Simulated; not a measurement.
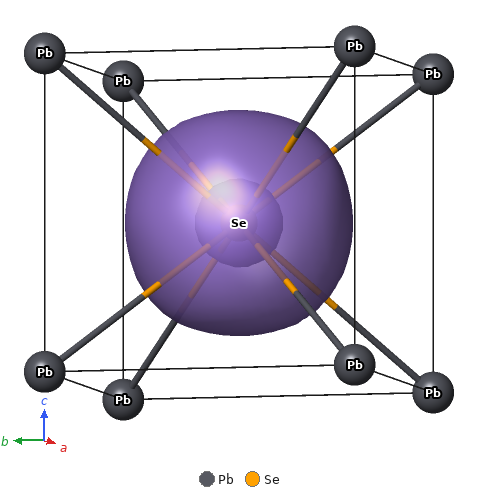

*PbSe. Isosurface of the electron localisation function at 0.6 (purple), seen at an oblique angle. Core shells and regions of very low density are left out. Sticks mark near contacts.*

Space group Pm-3m; a cell that goes back to a database of computed crystals (as listed there, or changed since), not necessarily the ambient phase.

All numbers below come from Kohn-Sham DFT of a periodic cell, r2SCAN, built-in PAW.

Core electrons are frozen (PAW), and the valence fields are smoothed inside the atomic spheres.

```
CELL_PARAMETERS angstrom
3.73318 0.00000 0.00000
0.00000 3.73318 0.00000
0.00000 0.00000 3.73318
ATOMIC_POSITIONS crystal
Pb 0.00000 0.00000 0.00000
Se 0.50000 0.50000 0.50000
```

Where are the electrons localised?

At this value the surface marks out one region wrapped around Se (its valence shell), counted in one cell of 2 atoms. Any copies at cell faces, edges or corners count once. Along the contacts the grid gives the following. Pb–Se (3.23 Å): the ELF is about 0.25 at the midpoint.

The r2SCAN single point behind this (2 atoms in its input) took 2.8 s of wall time on 2 threads of Arm Neoverse V1, with a peak memory of 0.44 GiB. Launch command: `dft run input.yaml --threads 2 --pin off --max-ram 5632MiB --backend cpu --events-out ev --progress --plain --runs-dir out`. The host was shared with other jobs. The program was a development build.
